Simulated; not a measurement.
# Calculations on BeSO4

### Relaxation

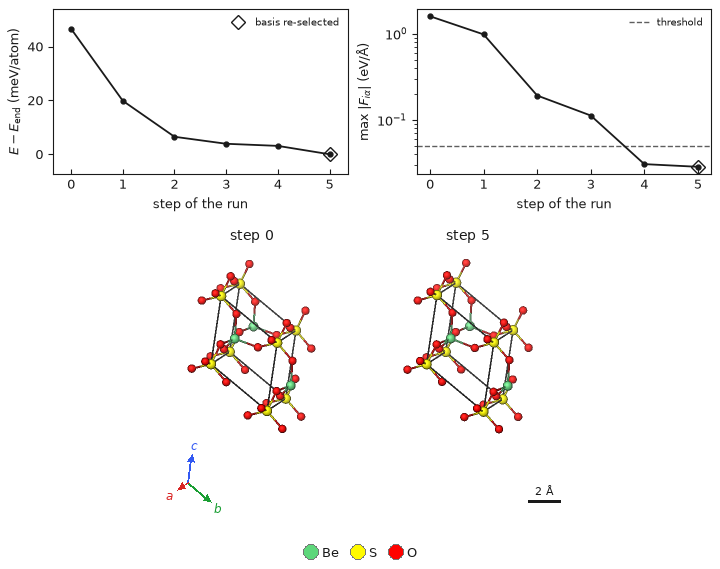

First and last geometry of a relaxation of solid BeSO₄ (set up in I-4) (coarse preliminary run), with the history of the run. Style: ball-and-stick. Shown: the cell of the calculation, slightly off an axis.

Theory: DFT PBE, scalar-relativistic, plane waves, PAW. Settings: plane-wave cutoff 420 eV; k-point mesh 6 × 6 × 6; occupations gaussian; smearing width 0.1 eV; no spin polarisation; cell and atoms relaxed; force threshold 0.05 eV/Å; at most 80 steps.

Question: Read the history and describe the run.

Answer: It converged. The largest moves relative to the cell, 0.072 Å, are those of O atoms. Be and S stay in place. Cell: a = b = c 4.689 → 4.758 Å (+1.5 %), α 122.8° → 122.6°, β 122.8° → 122.6°, γ 85.2° → 85.5°. Volume +4.8 %. Among the contacts that change: Be–O 1.563 → 1.633 Å, O–S 1.496 → 1.488 Å. Among the angles between lasting bonds that change: O–S–O 106.3° → 111.3°, O–Be–O 116.0° → 112.5°, O–S–O 111.1° → 108.6°. The space group stays I-4 (No. 82). Over 4 accepted moves (5 points after the start) the energy falls by 46.6 meV per atom. The largest force component left free by the constraints goes from 1.6 to 0.029 eV/Å. The pressure goes from 4.52 to 0.19 GPa. The SCF was repeated once at an unchanged geometry on a basis and grid sized afresh for the cell, which shifted the energy by 3.1 meV per atom at most. The run took 43 s on 1 thread of Arm Neoverse V2, with other jobs on the host, peak memory 0.44 GiB.

### Relaxation

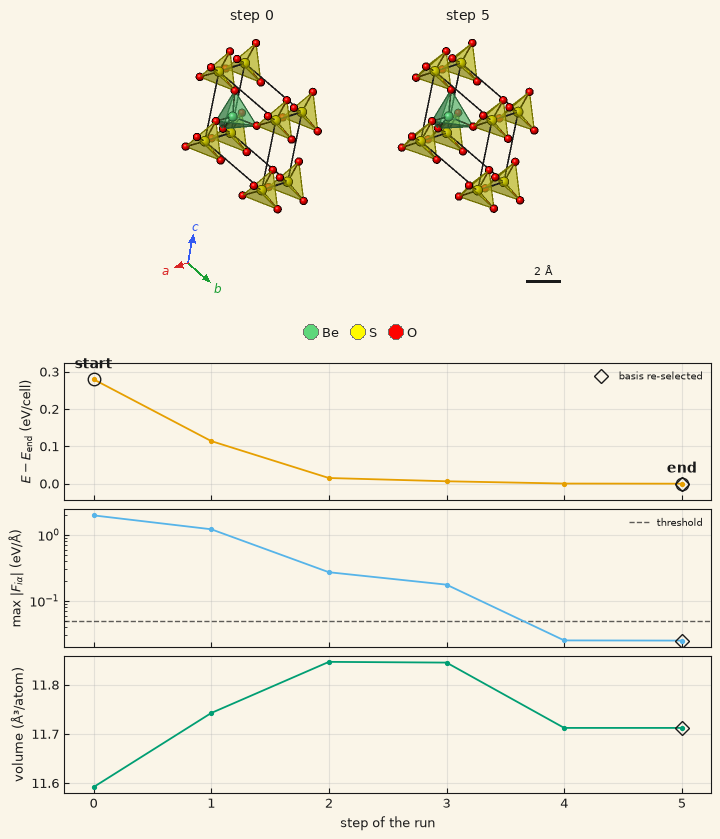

First and last geometry of a relaxation of a crystal of BeSO₄ (set up in I-4) (coarse preliminary run), with the history of the run. Style: polyhedral. Shown: the cell of the calculation, slightly off an axis.

Theory: DFT r2SCAN, scalar-relativistic, plane waves, PAW.

The input:
```yaml
crystal:
  lattice:
    - [-2.245, 2.245, 3.45]
    - [2.245, -2.245, 3.45]
    - [2.245, 2.245, -3.45]
  atoms:
    - { symbol: Be, position: [0.75, 0.25, 0.5] }
    - { symbol: S, position: [0.0, 0.0, 0.0] }
    - { symbol: O, position: [0.364, 0.002, 0.106] }
    - { symbol: O, position: [0.998, 0.104, 0.362] }
    - { symbol: O, position: [0.896, 0.258, 0.894] }
    - { symbol: O, position: [0.742, 0.636, 0.638] }
basis:
  ecutwfc: 500
kpoints:
  mp_grid: { grid: [6, 6, 6] }
hamiltonian:
  xc: r2scan
scf:
  occupations: { method: gaussian, width: 0.1 }
output:
  forces: true
  stress: true
  eigenvalues: true
relax:
  adjacent_minimum: "off"
  f_tol: 0.05
  max_steps: 80
  cell: { stress_tol: 0.5 }
```

Run as
```bash
dft run input.yaml --threads 1 --pin off --max-ram 2560MiB --backend cpu --events-out ev --progress --plain --runs-dir out
```

Did the run converge, and what did it change?

Answer. It converged. The largest moves relative to the cell, 0.076 Å, are those of O3, O4, O5 and O6. O6 goes along [1 3 −2]. S and Be stay in place. Cell: a = b = c 4.689 → 4.702 Å (+0.3 %), γ 85.2° → 85.4°. Volume +1.0 %. Some distances before and after: Be1–O3 1.563 → 1.619 Å, S2–O3 1.496 → 1.472 Å. Among the angles between lasting bonds that change: O3–S2–O5 106.3° → 111.4°, O3–Be1–O5 116.0° → 112.6°, O3–S2–O4 111.1° → 108.5°. The space group stays I-4 (No. 82). After 4 accepted moves (5 points after the start) the energy has fallen by 0.280 eV per cell of the calculation. The largest force component left free by the constraints goes from 2 to 0.025 eV/Å. Pressure: −0.90 GPa at the start and 0.04 GPa at the end. The SCF was repeated once at an unchanged geometry on a basis and grid sized afresh for the cell, which shifted the energy by 0.3 meV per cell of the calculation at most. Cost: 88 s on 1 thread of Arm Neoverse V2, on a shared host, peak memory 0.52 GiB.

### A change

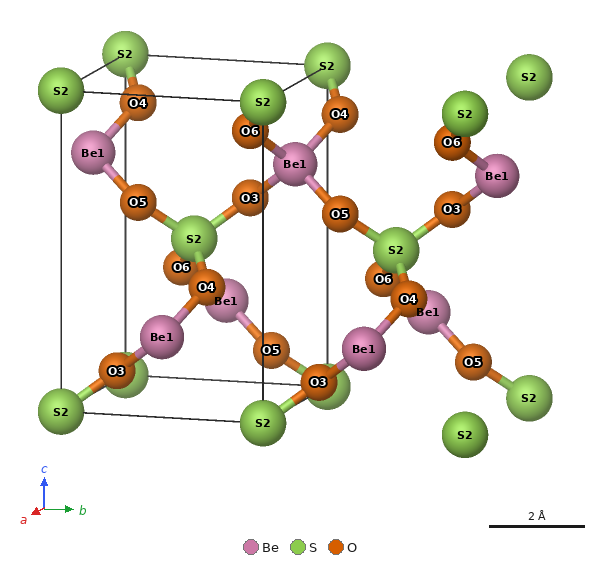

The starting point is solid BeSO4 (set up in I-4). The picture is a ball-and-stick view of the conventional cell (2 times the calculation's cell), repeated 1 × 2 × 1 with one cell outlined, seen slightly off an axis. Lengths and directions refer to the drawn axes.

All numbers below come from DFT r2SCAN, scalar-relativistic, plane waves, PAW. Set-up: plane-wave cutoff 500 eV; k-point mesh 8 × 8 × 8; occupations gaussian; smearing width 0.02 eV; no spin polarisation.

Now this is done to it. The volume is changed by +6.0 %. The cell's shape and the atoms are relaxed at that volume.

Question: What is the effect?

Answer: Energy change: +4.0 meV per atom. The pressure goes from 0.0 to −1.8 GPa. The volume changes by +6.0 %, with a = b 4.493 → 4.618 Å (+2.8 %), c 6.915 → 6.937 Å (+0.3 %). The largest moves relative to the cell, 0.070 Å, are those of O3, O4, O5 and O6. O4 goes along −b. S and Be stay in place. Among the bonded contacts that change: Be–O 1.619 → 1.627 Å. The space group stays I-4 (No. 82).

Drawn alike, the variant:

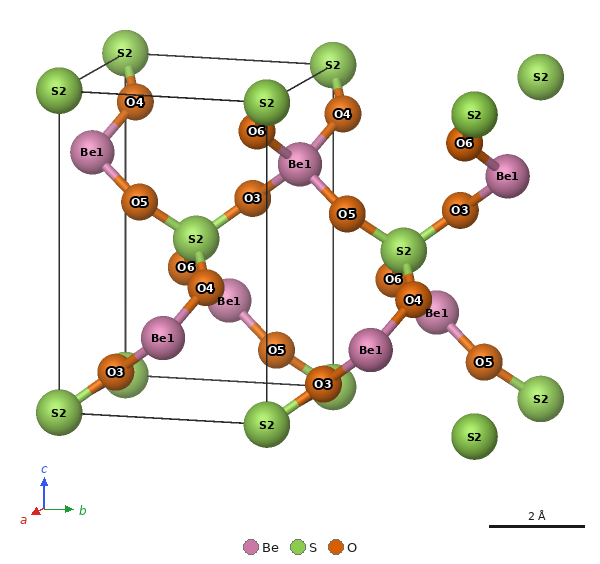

### Dynamics

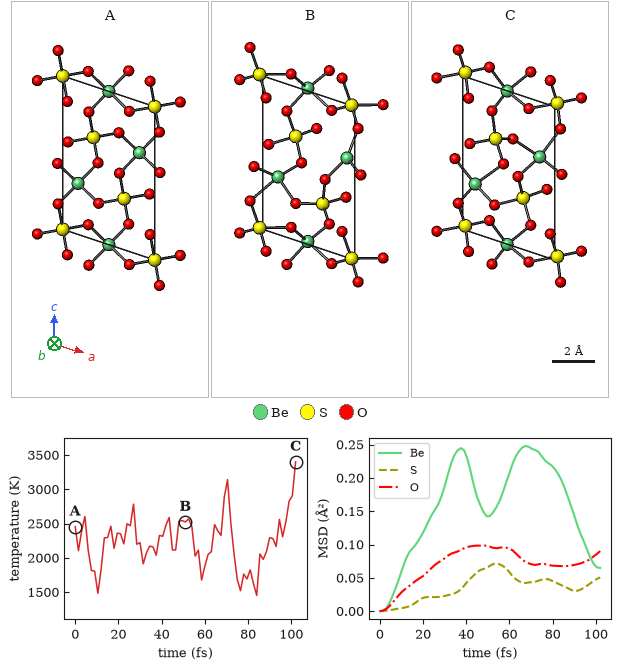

Molecular dynamics of an 18-atom cell of BeSO$_{4}$ (set up in I-4), 102 fs long. Frames (A at 0 fs, B at 51 fs, C at 102 fs) and the history of the run. A ball-and-stick model of the reduced simulation cell, seen along the b axis. Bonds to atoms that aren't drawn are left out. Lengths and directions refer to the drawn axes.

Computed with DFT PBE, scalar-relativistic, plane waves, PAW. Set-up: plane-wave cutoff 420 eV; k-point mesh 2 × 2 × 2; Fermi-Dirac smearing 0.224 eV; volume 1.1 times that of the reference cell; Langevin thermostat (NVT); set temperature 2600 K; time step 1.5 fs; friction 0.05 per fs.

Input
```yaml
crystal:
  lattice:
    - [-4.6349377184, 0.0, 0.0]
    - [0.0, 0.0, -7.1227327966]
    - [2.3174688592, -6.9524065776, 3.5613663983]
  atoms:
    - { symbol: Be, position: [0.5, 0.25, 1.0] }
    - { symbol: Be, position: [0.1666666667, 0.9166666667, 0.3333333333] }
    - { symbol: Be, position: [0.8333333333, 0.5833333333, 0.6666666667] }
    - { symbol: S, position: [0.6666666667, 0.6666666667, 0.3333333333] }
    - { symbol: S, position: [0.3333333333, 0.3333333333, 0.6666666667] }
    - { symbol: S, position: [0.0, 0.0, 0.0] }
    - { symbol: O, position: [0.7166666667, 0.4586666667, 0.1773333333] }
    - { symbol: O, position: [0.3833333333, 0.1253333333, 0.5106666667] }
    - { symbol: O, position: [0.05, 0.792, 0.844] }
    - { symbol: O, position: [0.7233333333, 0.0873333333, 0.9146666667] }
    - { symbol: O, position: [0.39, 0.754, 0.248] }
    - { symbol: O, position: [0.0566666667, 0.4206666667, 0.5813333333] }
    - { symbol: O, position: [0.2833333333, 0.2813333333, 0.8226666667] }
    - { symbol: O, position: [0.95, 0.948, 0.156] }
    - { symbol: O, position: [0.6166666667, 0.6146666667, 0.4893333333] }
    - { symbol: O, position: [0.2766666667, 0.1726666667, 0.0853333333] }
    - { symbol: O, position: [0.9433333333, 0.8393333333, 0.4186666667] }
    - { symbol: O, position: [0.61, 0.506, 0.752] }
basis:
  ecutwfc: 420
kpoints:
  mp_grid: { grid: [2, 2, 2], shift: [0.5, 0.5, 0.5] }
hamiltonian:
  xc: pbe
scf:
  occupations: { method: fermi_dirac, width: 0.2241 }
  lower_state_search: "off"
  convergence: { dr2_threshold: 1.0e-07 }
output:
  forces: true
  stress: true
md:
  timestep: 1.5
  n_steps: 68
  ensemble: nvt_langevin
  temperature: 2600.0
  initial_velocities: maxwell_boltzmann
  seed: 93783
  friction: 0.05
```

Command:
```bash
dft run input.yaml --threads 4 --pin off --max-ram 5120MiB --backend cpu --events-out ev --progress --plain --runs-dir out
```

What happens in this trajectory?

Answer. The mean temperature in the second half is 2233 K (standard deviation 454 K). The potential energy in the second half lies on average 258 meV per atom above the first frame. The mean pressure there is 0.0 GPa. In the second half of the run the atoms are, in the root-mean-square, this far from where they began (common drift taken out): Be 0.42 Å, O 0.28 Å, S 0.22 Å. The run lasts only 102 fs, too short to tell vibration from diffusion.
